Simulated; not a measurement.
The coordinates of a crystal:

```
Ni Ti
1.0
     3.03039    0.00000    0.00000
     0.00000    3.03039    0.00000
     0.00000    0.00000    2.97115
Ni Ti
1 1
Direct
  0.00000 0.00000 0.00000
  0.50000 0.50000 0.50000
```

Question: Before looking at a picture, describe the arrangement of atoms.

Answer: The material is TiNi. Strictly the space group is P4/mmm (No. 123, within 0.01 Å). It is a distorted form of a primitive cubic structure, space group Pm-3m (No. 221) within 0.25 Å: caesium chloride (CsCl, B2) type. The cell has 2 atoms, namely 1 Ti, 1 Ni.

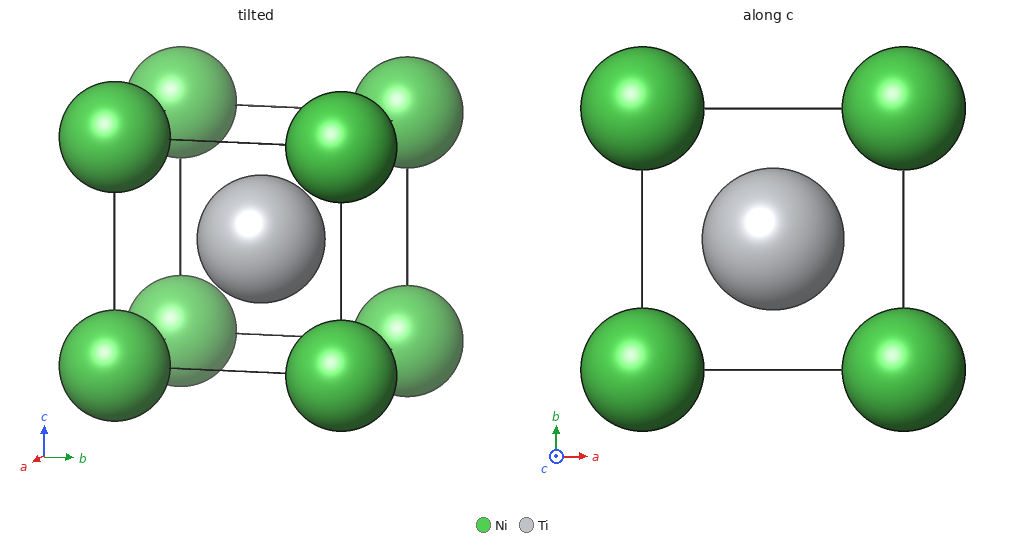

Drawn in the spheres-only manner and seen slightly off an axis and along the c axis. One unit cell is framed, with atoms on its boundary repeated.

The model was built from a structure listed in the Materials Project. Earlier steps of the study may have refined or changed the cell and positions. The program was used for an electronic-structure calculation on it.

Run time: the PBE single point behind this (2 atoms in its input) took 26 s on one thread (processor not recorded). Command: `dft run input.yaml --threads 1 --pin off --max-ram 2560MiB --backend cpu --events-out ev --progress --plain --runs-dir out`. The program was a development build.
